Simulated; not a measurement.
Consider AlCu₃.

```
Cu Al
1.0
     3.57936    0.00000    0.00000
     0.00000    3.57936    0.00000
     0.00000    0.00000    3.57936
Cu Al
3 1
Direct
  0.00000 0.50000 0.50000
  0.50000 0.00000 0.50000
  0.50000 0.50000 0.00000
  0.00000 0.00000 0.00000
```

Space group Pm-3m; a cell that goes back to a database of computed crystals (as listed there, or changed since), not necessarily the ambient phase.

Level of theory: Kohn-Sham DFT of a periodic cell, PBEsol with D3(BJ), built-in PAW.

Question: What will maps of the valence pseudo-density and electron localisation function show?

Answer: Al–Cu (2.53 Å): ρ at the midpoint is about 0.28 e/Å³; the ELF is about 0.40 at the midpoint.

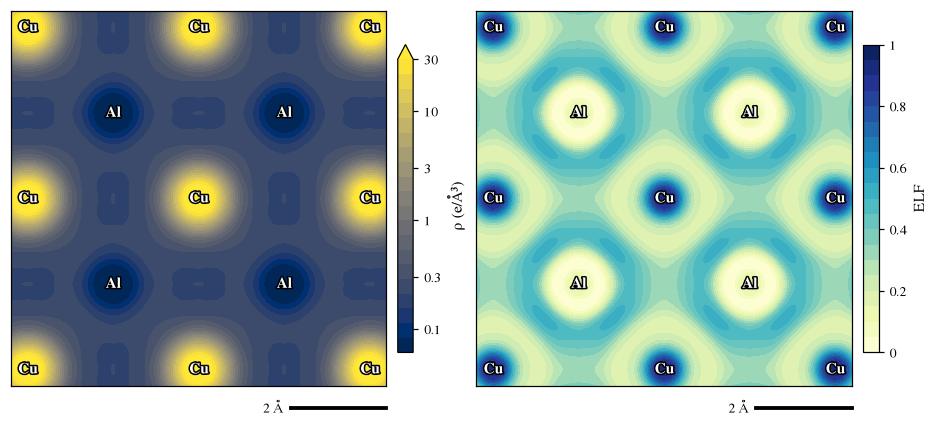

Computed valence pseudo-density and electron localisation function on the (010) plane of the conventional cell, in this order. 

The density is the valence pseudo-density of a PAW calculation; it isn't the true density close to the nuclei.

Time and hardware: the PBEsol+D3(BJ) cell relaxation behind this (4 atoms in its input) took 7 s of wall time on 2 threads of Arm Neoverse V2, with a peak memory of 0.34 GiB. The host was shared, so the time is rough. The program was a development build.
